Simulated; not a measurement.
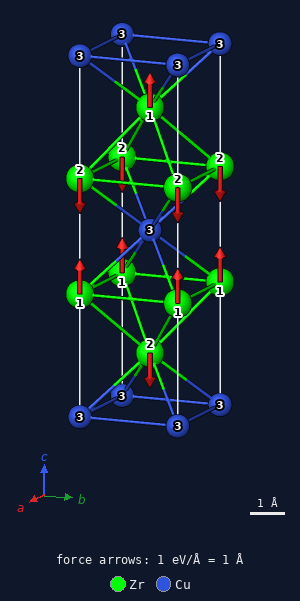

A changed version of solid Zr2Cu (set up in I4/mmm), with the computed forces as red arrows. Besides, all lengths are scaled by −0.7 % (volume −2.0 %). The picture is a ball-and-stick view of the conventional cell (2 times the calculation's cell), seen slightly off an axis. Lengths and directions refer to the drawn axes.

Computed with DFT, LDA, PAW with the program's default frozen-core files, scalar-relativistic. Set-up: plane-wave cutoff 420 eV; k-point mesh 14 × 14 × 14; occupations fermi dirac; smearing width 0.05 eV; no spin polarisation.

Where do the forces point?

The atoms keep their fractional coordinates. No relaxation follows. Some distances before and after: Zr–Zr 3.220 → 3.199 Å, Cu–Cu 3.220 → 3.199 Å, Zr–Zr 3.039 → 3.019 Å, Cu–Zr 2.896 → 2.877 Å. The space group stays I4/mmm (No. 139). The energy falls by 12.1 meV per atom. The pressure goes from −6.0 to −3.9 GPa. The principal stresses (compression positive) are −3.8 GPa along c and −4.0 GPa across it. The largest forces, 1.1 eV/Å, act on Zr1 and Zr2; on Zr2 it points along −c.

Of two timed runs behind this (inputs of 3 atoms), the shorter took 21 s of wall time and the longer 55 s, on one thread of Arm Neoverse V1. Launch command: `dft run input.yaml --threads 1 --pin off --max-ram 4096MiB --backend cpu --events-out ev --progress --plain --runs-dir out`. The hosts were shared, so the times are rough. The program was a development build.
